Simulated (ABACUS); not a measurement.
**Na: band-structure run (part 2 of 2)**

Na (Im-3m, 1 atom in the cell); Kohn-Sham DFT of a periodic cell, M06-L, SG15 ONCV 1.2 PBE, no spin polarisation (ABACUS 3.10.1); cutoff 1401.39 eV, 6×6×6 k-mesh, fermi-dirac of 0.05 eV. The structure derives from an entry of the Crystallography Open Database. The run did not end well.

Geometry of the input (Å; fractional positions):
```
3.7083  0.0000  0.0000
-1.2361  3.4962  0.0000
-1.2361  -1.7481  3.0278
Na 0.0000  0.0000  0.0000
```

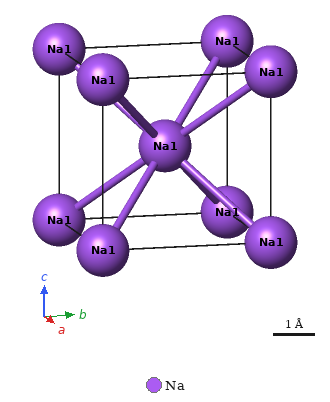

Fig. 1: The input geometry (ball-and-stick view of the cell 2 times as large as that of the calculation, set on its symmetry axes, seen slightly off an axis; atoms are numbered from 1 in the order of the input).

Output, continued:
```
----------------------------------------------------------
     Energy           Rydberg                 eV
----------------------------------------------------------
 E_KohnSham     -85.3296243181       -1160.9690989255
 E_Harris       -85.2480525063       -1159.8592574892
 E_Fermi        0.1237907995         1.6842602327
----------------------------------------------------------

 PW ALGORITHM --------------- ION=   1  ELEC=   5--------------------------------

 Density error is 0.000133786782011
                          Error Threshold = 3.34374870605e-06
----------------------------------------------------------
     Energy           Rydberg                 eV
----------------------------------------------------------
 E_KohnSham     -85.3326051738       -1161.0096555486
 E_Harris       -85.2749572517       -1160.2253153295
 E_Fermi        0.1267855645         1.7250061014
----------------------------------------------------------

 PW ALGORITHM --------------- ION=   1  ELEC=   6--------------------------------

 Density error is 0.000126630193666
                          Error Threshold = 1.48651980013e-06
----------------------------------------------------------
     Energy           Rydberg                 eV
----------------------------------------------------------
 E_KohnSham     -85.3327674665       -1161.0118636539
 E_Harris       -85.3237874076       -1160.8896836842
 E_Fermi        0.1279821556         1.7412865580
----------------------------------------------------------

 PW ALGORITHM --------------- ION=   1  ELEC=   7--------------------------------

 Density error is 6.66907056857e-06
                          Error Threshold = 1.40700215184e-06
----------------------------------------------------------
     Energy           Rydberg                 eV
----------------------------------------------------------
 E_KohnSham     -85.3337137067       -1161.0247379124
 E_Harris       -85.3137274063       -1160.7528103443
 E_Fermi        0.1429796374         1.9453377670
----------------------------------------------------------

 PW ALGORITHM --------------- ION=   1  ELEC=   8--------------------------------

 Density error is 8.53930768501e-06
                          Error Threshold = 7.41007840952e-08
----------------------------------------------------------
     Energy           Rydberg                 eV
----------------------------------------------------------
 E_KohnSham     -85.3339529130       -1161.0279924806
 E_Harris       -85.3192514950       -1160.8279694273
 E_Fermi        0.1383507181         1.8823580892
----------------------------------------------------------

 PW ALGORITHM --------------- ION=   1  ELEC=   9--------------------------------

 Density error is 4.35644077247e-06
                          Error Threshold = 7.41007840952e-08
----------------------------------------------------------
     Energy           Rydberg                 eV
----------------------------------------------------------
 E_KohnSham     -85.3339576042       -1161.0280563079
 E_Harris       -85.3270325373       -1160.9338359386
 E_Fermi        0.1392255507         1.8942607963
----------------------------------------------------------

 PW ALGORITHM --------------- ION=   1  ELEC=  10--------------------------------

 Density error is 5.07035321803e-06
                          Error Threshold = 4.84048974719e-08
----------------------------------------------------------
     Energy           Rydberg                 eV
----------------------------------------------------------
 E_KohnSham     -85.3338413018       -1161.0264739320
 E_Harris       -85.3288413829       -1160.9584465454
 E_Fermi        0.1382717049         1.8812830587
----------------------------------------------------------

[... 80 further cycles ...]
 PW ALGORITHM --------------- ION=   1  ELEC=  91--------------------------------

 Density error is 1.651300243e-06
                          Error Threshold = 7.02934076102e-09
----------------------------------------------------------
     Energy           Rydberg                 eV
----------------------------------------------------------
 E_KohnSham     -85.3346441497       -1161.0373972388
 E_Harris       -85.3346651982       -1161.0376836174
 E_Fermi        0.1373635444         1.8689269011
----------------------------------------------------------

 PW ALGORITHM --------------- ION=   1  ELEC=  92--------------------------------

 Density error is 1.02779576853e-06
                          Error Threshold = 7.02934076102e-09
----------------------------------------------------------
     Energy           Rydberg                 eV
----------------------------------------------------------
 E_KohnSham     -85.3347659577       -1161.0390545212
 E_Harris       -85.3371043101       -1161.0708694384
 E_Fermi        0.1377029135         1.8735442552
----------------------------------------------------------

 PW ALGORITHM --------------- ION=   1  ELEC=  93--------------------------------

 Density error is 5.67458850846e-07
                          Error Threshold = 7.02934076102e-09
----------------------------------------------------------
     Energy           Rydberg                 eV
----------------------------------------------------------
 E_KohnSham     -85.3348227427       -1161.0398271206
 E_Harris       -85.3363975054       -1161.0612528664
 E_Fermi        0.1378371833         1.8753710888
----------------------------------------------------------

 PW ALGORITHM --------------- ION=   1  ELEC=  94--------------------------------

 Density error is 2.59447822546e-07
                          Error Threshold = 6.30509834274e-09
----------------------------------------------------------
     Energy           Rydberg                 eV
----------------------------------------------------------
 E_KohnSham     -85.3348597796       -1161.0403310335
 E_Harris       -85.3332110344       -1161.0178987047
 E_Fermi        0.1380475645         1.8782334723
----------------------------------------------------------

 PW ALGORITHM --------------- ION=   1  ELEC=  95--------------------------------

 Density error is 8.99210621193e-08
                          Error Threshold = 2.88275358384e-09
----------------------------------------------------------
     Energy           Rydberg                 eV
----------------------------------------------------------
 E_KohnSham     -85.3348801147       -1161.0406077074
 E_Harris       -85.3348579889       -1161.0403066701
 E_Fermi        0.1380550063         1.8783347236
----------------------------------------------------------

 PW ALGORITHM --------------- ION=   1  ELEC=  96--------------------------------

 Density error is 1.13319280544e-07
                          Error Threshold = 9.99122912437e-10
----------------------------------------------------------
     Energy           Rydberg                 eV
----------------------------------------------------------
 E_KohnSham     -85.3348847262       -1161.0406704492
 E_Harris       -85.3338427488       -1161.0264936191
 E_Fermi        0.1380720517         1.8785666374
----------------------------------------------------------

 PW ALGORITHM --------------- ION=   1  ELEC=  97--------------------------------

 Density error is 3.4375711448e-08
                          Error Threshold = 9.99122912437e-10
----------------------------------------------------------
     Energy           Rydberg                 eV
----------------------------------------------------------
 E_KohnSham     -85.3349100479       -1161.0410149694
 E_Harris       -85.3345289724       -1161.0358301713
 E_Fermi        0.1380280488         1.8779679473
----------------------------------------------------------

 PW ALGORITHM --------------- ION=   1  ELEC=  98--------------------------------

 Density error is 7.17386014244e-08
                          Error Threshold = 3.81952349423e-10
----------------------------------------------------------
     Energy           Rydberg                 eV
----------------------------------------------------------
 E_KohnSham     -85.3349154341       -1161.0410882517
 E_Harris       -85.3339209992       -1161.0275582705
 E_Fermi        0.1380754627         1.8786130463
----------------------------------------------------------

 PW ALGORITHM --------------- ION=   1  ELEC=  99--------------------------------
[... levels at 4 k points of this process ...]

 Density error is 2.52351034276e-08
                          Error Threshold = 3.81952349423e-10
----------------------------------------------------------
     Energy           Rydberg                 eV
----------------------------------------------------------
 E_KohnSham     -85.3349197956       -1161.0411475926
 E_KS(sigma->0) -85.3343591687       -1161.0335198731
 E_Harris       -85.3345423025       -1161.0360115358
 E_band         -18.3372966565       -249.4917204444
 E_one_elec     -71.0457657180       -966.6272325374
 E_Hartree      34.8834588814        474.6138067354
 E_xc           -12.7438963244       -173.3896047330
 E_Ewald        -36.4291807074       -495.6444310925
 E_entropy(-TS) -0.0011212537        -0.0152554390
 E_descf        0.0015853265         0.0215694739
 E_exx          0.0000000000         0.0000000000
 E_Fermi        0.1380531181         1.8783090322
----------------------------------------------------------

 PW ALGORITHM --------------- ION=   1  ELEC= 100--------------------------------

 Density error is 6.41280398691e-08
                          Error Threshold = 2.80390038084e-10
----------------------------------------------------------
     Energy           Rydberg                 eV
----------------------------------------------------------
 E_KohnSham     -85.3349516288       -1161.0415807067
 E_KS(sigma->0) -85.3343909926       -1161.0339528594
 E_Harris       -85.3339983713       -1161.0286109727
 E_band         -18.3383154150       -249.5055813656
 E_one_elec     -71.0451563842       -966.6189421257
 E_Hartree      34.8830263448        474.6079217730
 E_xc           -12.7440221143       -173.3913161931
 E_Ewald        -36.4291807074       -495.6444310925
 E_entropy(-TS) -0.0011212725        -0.0152556946
 E_descf        0.0015025048         0.0204426261
 E_exx          0.0000000000         0.0000000000
 E_Fermi        0.1380634823         1.8784500453
----------------------------------------------------------

 !! convergence has not been achieved @_@

 STATE ENERGY(eV) AND OCCUPATIONS    NSPIN == 1
 1/4 kpoint (Cartesian) = 0.0000 0.0000 0.0000 (4729 pws)
       1       -53.2146     0.00925926
       2       -23.9723     0.00925926
       3       -23.9723     0.00925926
       4       -23.9723     0.00925926
       5      -0.950972     0.00925926
       6        12.6379        0.00000
       7        12.6379        0.00000
       8        12.6379        0.00000
       9        13.0564        0.00000
      10        13.0564        0.00000
      11        13.0564        0.00000
      12        13.2856        0.00000
      13        13.2856        0.00000
      14        15.2926        0.00000
      15        15.2926        0.00000

 2/4 kpoint (Cartesian) = -0.044944 0.031780 0.0000 (4689 pws)
       1       -53.2143       0.111111
       2       -23.9764       0.111111
       3       -23.9737       0.111111
       4       -23.9723       0.111111
       5      -0.530745       0.111111
       6        9.02433    9.49313e-64
       7        10.7501    9.71779e-79
       8        11.4965    3.19279e-85
       9        11.8184    5.10644e-88
      10        12.7209        0.00000
      11        14.5211        0.00000
      12        14.8368        0.00000
      13        15.7790        0.00000
      14        16.7093        0.00000
      15        16.8583        0.00000

 3/4 kpoint (Cartesian) = -0.089888 0.063560 0.0000 (4642 pws)
       1       -53.2138       0.111111
       2       -23.9844       0.111111
       3       -23.9765       0.111111
       4       -23.9723       0.111111
       5       0.705474       0.111111
       6        5.59555    5.74735e-34
       7        9.50106    6.86483e-68
       8        10.4122    8.37456e-76
       9        10.9415    2.11202e-80
      10        12.0702        0.00000
      11        15.5944        0.00000
      12        15.7882        0.00000
      13        19.4458        0.00000
      14        19.5319        0.00000
      15        19.9401        0.00000

 4/4 kpoint (Cartesian) = 0.13483 0.19068 0.16513 (4674 pws)
       1       -53.2138      0.0555556
       2       -23.9883      0.0555556
       3       -23.9778      0.0555556
       4       -23.9722      0.0555556
       5        2.35397    4.11483e-06
       6        3.21482    1.37126e-13
       7        9.08411    1.43603e-64
       8        10.0466    6.27231e-73
       9        10.6324    5.11424e-78
      10        11.7345    1.36817e-87
      11        16.5523        0.00000
      12        17.2742        0.00000
      13        18.5398        0.00000
      14        18.6815        0.00000
      15        23.0502        0.00000

------------------------------------------------------------------------------------------
 TOTAL-FORCE (eV/Angstrom)
------------------------------------------------------------------------------------------
                       Na1         0.0000000000         0.0000000000         0.0000000000
------------------------------------------------------------------------------------------

----------------------------------------------------------------
 TOTAL-STRESS (KBAR)
----------------------------------------------------------------
         0.8522126829        -0.0000000001        -0.0000000001
        -0.0000000001         0.8522126828        -0.0000000002
        -0.0000000001        -0.0000000002         0.8522126826
----------------------------------------------------------------
 TOTAL-PRESSURE: 0.852213 KBAR

 --------------------------------------------
 !FINAL_ETOT_IS -1161.0415807067151945 eV
 --------------------------------------------
```

File warning.log:
```
dft_functional readin is: MGGA_X_M06_L+MGGA_C_M06_L
 dft_functional in pseudopot file is: PBE
 Please make sure this is what you need
                            startmag_type = 2
                       charge from rho_at = 8.86329
                         charge should be = 9

 SETUP ATOMIC RHO FOR SPIN 1
                 Electron number from rho = 9
           total electron number from rho = 9
                                should be = 9
                 charge before normalized = 9.00000000000002
                  charge after normalized = 9
 scf  warning : Threshold on eigenvalues was too large.
                            startmag_type = 2
                       charge from rho_at = 8.86329386411276
                         charge should be = 9

 SETUP ATOMIC RHO FOR SPIN 1
                 Electron number from rho = 9.00000000000025
           total electron number from rho = 9.00000000000025
                                should be = 9
```

What the run reported:

```tsv
quantity	value
outcome	not converged
space group (tolerance 0.01 Å)	Im-3m (229)
electrons treated	9
free energy	−1161.0416 eV
Fermi energy of the self-consistent step	1.878 eV
gap on the k-point mesh	none (metallic)
pressure	0.09 GPa
largest force (length of the vector)	under 0.001 eV/Å
hardware	4 threads of Intel Xeon (Granite Rapids), 16 GiB of memory available, shared host
```

What went wrong:

The run did not converge. Its last values are not results. Further notes kept with the run: SCF not converged.
